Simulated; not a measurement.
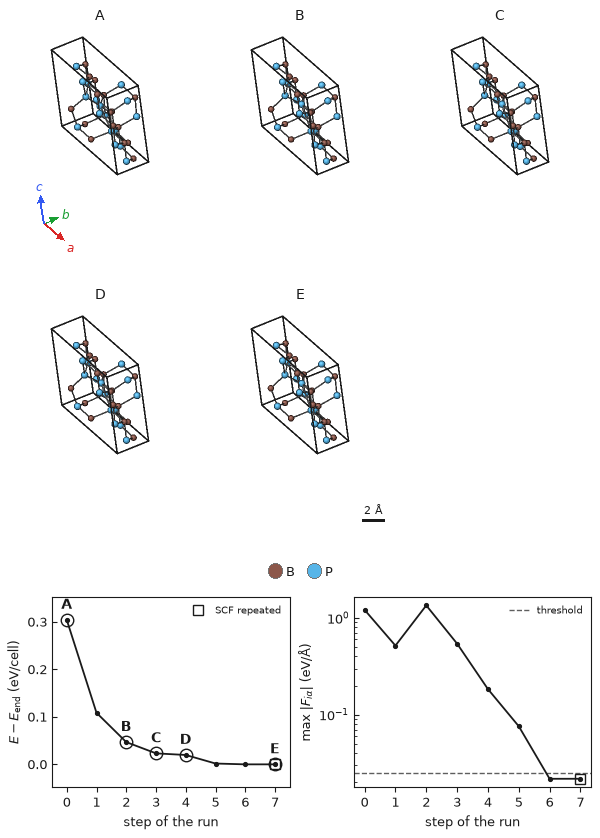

Frames of a relaxation of a defect cell of composition B₁₆P₁₇ (cell charge +1), marked on the history of the run. The picture is a ball-and-stick view of the cell of the calculation (origin shifted), seen slightly off an axis.

Case: P interstitial, charge +1, atoms relaxed at the host's cell.

Computed with DFT PBE, scalar-relativistic, plane waves, PAW. Set-up: plane-wave cutoff 420 eV; k-point mesh 2 × 2 × 2; occupations gaussian; smearing width 0.01 eV; mesh shifted by (0.5, 0.5, 0.5); no spin polarisation; atoms relaxed in a fixed cell; force threshold 0.025 eV/Å; at most 45 steps.

What happens along the run?

Answer. Over 6 accepted moves (7 points after the start) the energy falls by 0.304 eV per cell of the calculation. Largest force component: 1.2 eV/Å at the start, 0.022 eV/Å at the end. 1 step only repeated the SCF at the same geometry. A P atom moves most: 0.23 Å roughly along [2 1 2]. By element the largest moves are P 0.23 Å, B 0.07 Å. The cell stays as it was. Among the contacts that change: P–P 2.475 → 2.620 Å, P–P 2.505 → 2.608 Å, B–P 2.040 → 1.979 Å, B–P 1.867 → 1.920 Å. Among the angles between lasting bonds that change: P–P–P 147.3° → 132.8°, P–P–P 145.9° → 132.8°, B–P–B 138.0° → 148.9°. The run took 17 s on 4 threads of AMD EPYC 9R45 (Zen 5), on a shared host, peak memory 1.1 GiB. From step 0 to 2: a P atom moves most (0.25 Å), energy −0.257 eV per cell of the calculation. From step 2 to 3: a P atom moves most (0.06 Å), energy −23.7 meV per cell of the calculation. From step 3 to 4: a P atom moves most (0.20 Å), energy −3.4 meV per cell of the calculation. From step 4 to 7: a P atom moves most (0.10 Å), energy −19.7 meV per cell of the calculation.

```tsv
step	E − E(0), meV/atom	largest force component, eV/Å	note
0	0.00	1.2123	
1	-5.93	0.5175	
2	-7.80	1.3480	
3	-8.52	0.5423	
4	-8.62	0.1836	
5	-9.17	0.0758	
6	-9.22	0.0217	
7	-9.22	0.0217	same geometry, SCF repeated
```

Limits of the set-up: the k-point mesh may be coarse for a cell with partly filled bands; the periodic images lie only 7.9 Å apart, so the values are limited by the cell's size; the cell is charged, on a uniform background, and energies carry no finite-size correction.
